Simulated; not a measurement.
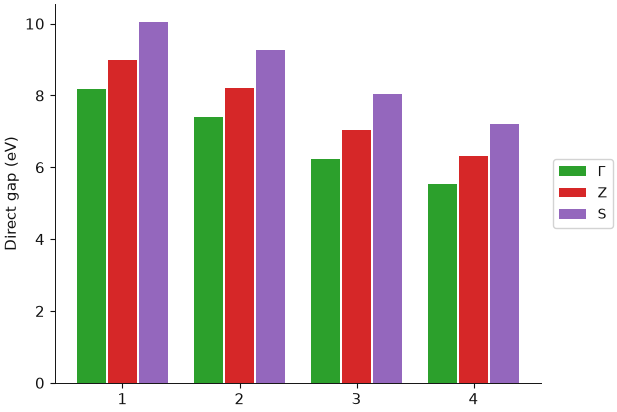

Direct gap at each named k point, by several methods on one cell of SiO2, space group I2_12_12_1 (No. 24), 12 atoms in the primitive cell, relaxed with r2SCAN; a = 8.30 Å, b = 8.30 Å, c = 8.30 Å, α = 150.78°, β = 148.22°, γ = 43.71°. All runs are without spin-orbit coupling and carry no moments. In reduced coordinates of the cell that was run, Z is (−0.5, −0.5, 0.5) and S is (−0.5, 0, 0). The cell is at 6 GPa in PBE. The smallest gap is indirect or lies off these points.

Which column is which method? They are PBE0, HSE06, PBE and r2SCAN.

Answer. 1 is PBE0; 2 is HSE06; 3 is r2SCAN; 4 is PBE.

| method | program | Γ (eV) | Z (eV) | S (eV) |
| --- | --- | --- | --- | --- |
| PBE | unnamed code | 5.53 | 6.31 | 7.21 |
| r2SCAN | unnamed code | 6.24 | 7.03 | 8.04 |
| HSE06 | unnamed code | 7.41 | 8.20 | 9.26 |
| PBE0 | unnamed code | 8.18 | 8.98 | 10.04 |

Does HSE06 open these direct gaps by one amount over PBE?

Answer. The shifts are +1.88 eV at Γ, +1.89 eV at Z and +2.05 eV at S, and at points that aren't plotted +2.06 eV (T), +1.99 eV (R), +1.97 eV (X), +2.05 eV (Y) and +2.06 eV (W): over the named points that both runs hold, a spread of 0.18 eV on a mean of 1.99 eV, so one shift describes them well.

Settings. PBE: built-in PAW set, 8×8×8 k mesh, 420 eV cutoff, Fermi-Dirac smearing of 0.02 eV. r2SCAN: built-in PAW set, 8×8×8 k mesh, 500 eV cutoff, fixed occupations. HSE06: built-in PAW set, 6×6×6 k mesh, 420 eV cutoff, fixed occupations. PBE0: built-in PAW set, 6×6×6 k mesh, 420 eV cutoff, fixed occupations.

The usual form of SiO2 is α-quartz. r2SCAN, HSE06 and PBE0: the PAW data sets were made with another functional. LDA, GGA and most meta-GGA functionals understate gaps. Over all k points computed the smallest gap is 5.47 eV in PBE, 6.19 eV in r2SCAN, 7.36 eV in HSE06 and 8.12 eV in PBE0. In reduced coordinates of the cell that was run, T is (−0.5, 0.5, 0), R is (−0.5, 0, 0.5), X is (−0.268, 0.268, 0.268), Y is (−0.272, 0.272, −0.272) and W is (−0.75, 0.25, 0.25).

Wall times with 12 atoms in the input: r2SCAN single point, 58 s; PBE band structure, 94 s; PBE0 single point, 3.7 min; HSE06 single point, 4.2 min. They ran on one NVIDIA H100 GPU, with 2 threads of AMD EPYC 7R13 (Zen 3). Each time covers all that its run computed. The hosts were shared, and the program was a development build.
